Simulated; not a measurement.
System: LiBe16S16 (cell with a defect).

Input file:

```
crystal:
  lattice:
    - [4.876118897, 4.876118897, 4.876118897]
    - [-4.876118897, -4.876118897, 4.876118897]
    - [4.876118897, -4.876118897, -4.876118897]
  atoms:
    - { symbol: Be, position: [0.75, 0.25, 0.0] }
    - { symbol: Be, position: [0.0, 0.0, 0.0], spin: 0.091 }
    - { symbol: Be, position: [0.75, 0.5, 0.75] }
    - { symbol: Be, position: [0.0, 0.25, 0.75] }
    - { symbol: Be, position: [0.25, 0.0, 0.75], spin: 0.091 }
    - { symbol: Be, position: [0.25, 0.75, 0.0], spin: 0.091 }
    - { symbol: Be, position: [0.5, 0.5, 0.0] }
    - { symbol: Be, position: [0.75, 0.0, 0.25] }
    - { symbol: Be, position: [0.75, 0.75, 0.5] }
    - { symbol: Be, position: [0.0, 0.5, 0.5] }
    - { symbol: Be, position: [0.25, 0.25, 0.5] }
    - { symbol: Be, position: [0.5, 0.0, 0.5] }
    - { symbol: Be, position: [0.5, 0.75, 0.75] }
    - { symbol: Be, position: [0.0, 0.75, 0.25] }
    - { symbol: Be, position: [0.25, 0.5, 0.25] }
    - { symbol: Be, position: [0.5, 0.25, 0.25], spin: 0.091 }
    - { symbol: S, position: [0.75, 0.25, 0.75] }
    - { symbol: S, position: [0.0, 0.0, 0.75], spin: 0.091 }
    - { symbol: S, position: [0.75, 0.5, 0.5] }
    - { symbol: S, position: [0.0, 0.25, 0.5] }
    - { symbol: S, position: [0.25, 0.0, 0.5] }
    - { symbol: S, position: [0.25, 0.75, 0.75], spin: 0.091 }
    - { symbol: S, position: [0.5, 0.5, 0.75] }
    - { symbol: S, position: [0.75, 0.0, 0.0] }
    - { symbol: S, position: [0.75, 0.75, 0.25] }
    - { symbol: S, position: [0.0, 0.5, 0.25] }
    - { symbol: S, position: [0.25, 0.25, 0.25], spin: 0.091 }
    - { symbol: S, position: [0.5, 0.0, 0.25], spin: 0.091 }
    - { symbol: S, position: [0.5, 0.75, 0.5] }
    - { symbol: S, position: [0.0, 0.75, 0.0], spin: 0.091 }
    - { symbol: S, position: [0.25, 0.5, 0.0] }
    - { symbol: S, position: [0.5, 0.25, 0.0], spin: 0.091 }
    - { symbol: Li, position: [0.25, 0.0, 0.0], spin: 0.091 }
  host:
    lattice:
      - [0.0, 2.4380594485, 2.4380594485]
      - [2.4380594485, 0.0, 2.4380594485]
      - [2.4380594485, 2.4380594485, 0.0]
    atoms:
      - { symbol: Be, position: [0.0, 0.0, 0.0] }
      - { symbol: S, position: [0.75, 0.75, 0.75] }
basis:
  ecutwfc: 420
  xc_grid: 2
kpoints:
  mp_grid: { grid: [2, 2, 2], shift: [0.5, 0.5, 0.5] }
hamiltonian:
  xc: pbe
scf:
  occupations: { method: gaussian, width: 0.01 }
output:
  forces: true
  stress: false
  eigenvalues: true
  populations: true
  charged_corrections:
    defect_position: [0.25, 0.0, 0.0]
    epsilon: [[7.282, 0.0, 0.0], [0.0, 7.282, 0.0], [0.0, 0.0, 7.282]]
  write_density: true
  write_potential: true
  elf: true
  volumetric_format: npy
magnetization:
  spin_polarized: true
relax:
  adjacent_minimum: "off"
  f_tol: 0.025
  max_steps: 45
```

Launched as:

```sh
dft run input.yaml --threads 4 --pin off --max-ram 6144MiB --backend cpu --events-out ev --progress --plain --runs-dir out
```

The fields are those of the relaxed geometry.

Spin-polarised.

Theory: DFT PBE, scalar-relativistic, plane waves, PAW.

> What can the converged valence pseudo-density and electron localisation function tell about the bonding?

Be–S (2.03 Å): the density is about 0.76 e/Å³ at the midpoint; the ELF peaks at about 0.95 between the atoms.
Li–S (2.44 Å): the density is about 0.31 e/Å³ at the midpoint; the ELF peaks at about 0.85 in the valence shell of S, 0.9 Å from its nucleus, and is about 0.70 at the midpoint.
Be–S (2.10 Å): ρ is about 0.67 e/Å³ halfway; the ELF peaks at about 0.95 between the atoms.
Be–S (2.16 Å): the density is about 0.6 e/Å³ at the midpoint; the ELF peaks at about 0.95 between the atoms.

> Metal or insulator at this level of theory?

It has no gap at the Fermi level in this calculation.

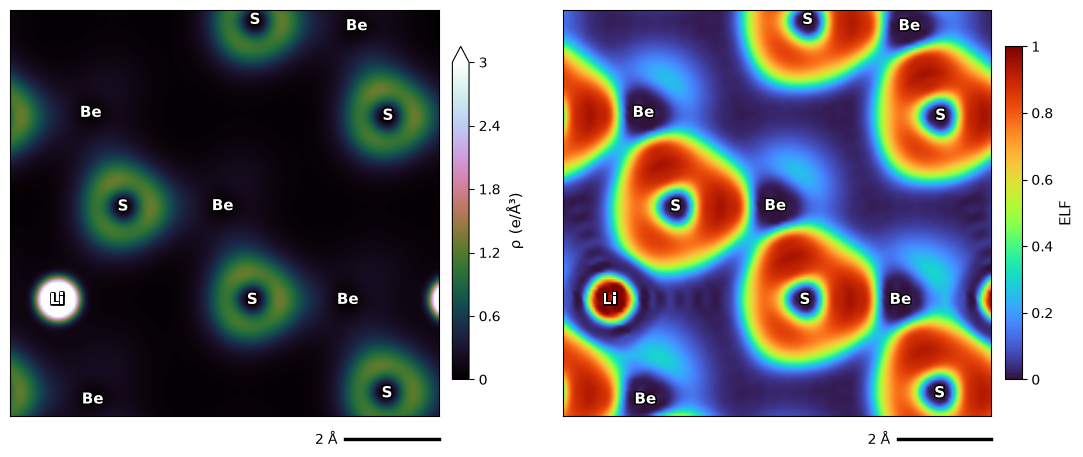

Computed valence pseudo-density and electron localisation function on the (100) plane of the calculation cell, in this order. 

In a PAW calculation such maps are meaningful between the atoms, not at the nuclei.

The PBE relaxation behind this (33 atoms in its input) took 42 s (wall time) on 4 threads of Arm Neoverse V1, with a peak memory of 1.2 GiB. The machine was shared with other jobs. The program was a development build.
